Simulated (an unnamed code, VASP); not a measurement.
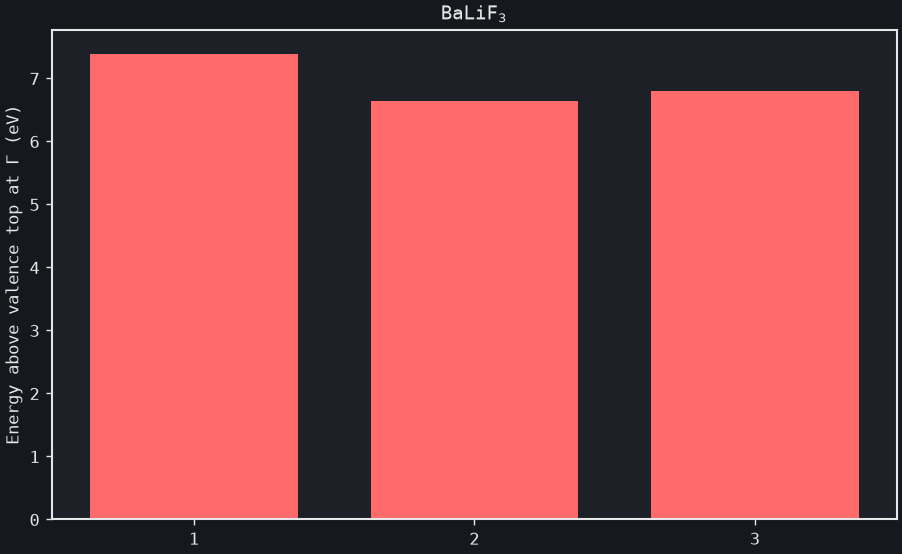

Lowest conduction level at Γ, counted from the valence-band top at Γ, by several methods on one cell of cubic perovskite-type BaLiF$_{3}$, space group Pm-3m (No. 221), 5 atoms in the cell; cubic a = 3.935 Å. All runs are without spin-orbit coupling and carry no moments. The cell is at 6 GPa in PBE.

> Which column is which method? They are PBE, r2SCAN and PBEsol.

1 is r2SCAN; 2 is PBEsol; 3 is PBE.

| method | program | Γ (eV) |
| --- | --- | --- |
| PBEsol | unnamed-code LAPW | 6.64 |
| PBE | unnamed code | 6.79 |
| r2SCAN | VASP | 7.39 |

Settings. PBEsol: all-electron LAPW, 7×7×7 k mesh, Fermi-Dirac smearing of 0.05 eV (unnamed code). PBE: unnamed-code PAW, 7×7×7 k mesh, 420 eV cutoff, Fermi-Dirac smearing of 0.05 eV (unnamed code). r2SCAN: VASP PAW PBE potentials, release 64 (Ba_sv, F, Li_sv), 6×6×6 k mesh, 520 eV cutoff, Gaussian smearing of 0.02 eV (VASP 6.6.1).

The runs come from different programs and meshes, which adds differences of its own. LDA, GGA and most meta-GGA functionals understate gaps. The cell comes from a database of computed structures, and whether it is the stable form of this composition wasn't checked. r2SCAN: the PAW data sets were made with another functional.

The hosts were shared, and the unnamed code was a development build.
